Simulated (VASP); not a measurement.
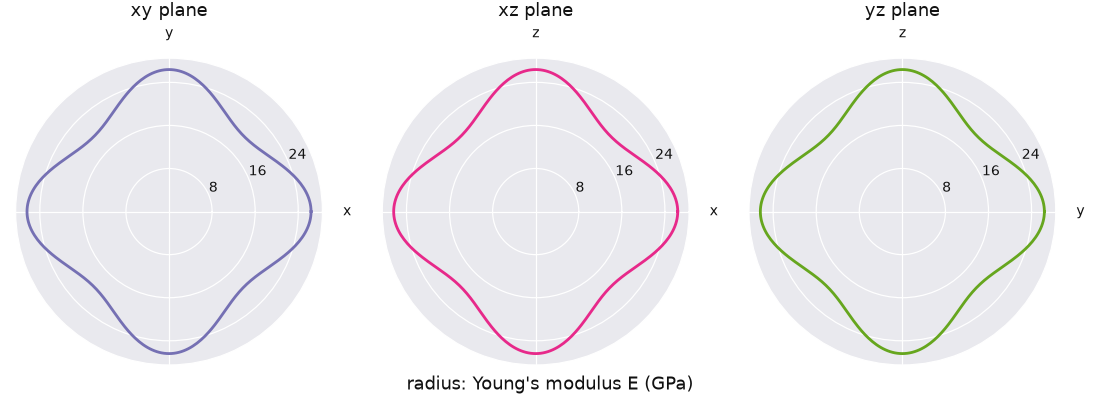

Plotted: Young's modulus as a function of direction in the xy, xz and yz planes.

Calculation (VASP 6.6.1): plane-wave DFT, no spin polarisation; elastic constants in Voigt order on the axes of the given cell. Level: PBE.

> For which of these solids was it computed?
A. NaI, Fm-3m (No. 225), 34.8 Å³/atom
B. BN, P6_3mc (No. 186), 6.0 Å³/atom
C. GaN, P6_3mc (No. 186), 11.8 Å³/atom

A, NaI: E along x, y, z: 26.4, 26.4, 26.4 GPa. The others give: GaN, E along x, y, z: 276, 276, 328 GPa; BN, E along x, y, z: 906, 906, 1010 GPa.

Cost: 3 timed runs behind this (PBE elastic-constant; inputs of 2 to 4 atoms) took 3.9 to 34 min of wall time each, on 1 to 4 MPI ranks of various AMD EPYC and Intel Xeon processors. The hosts were shared, so the times are rough.
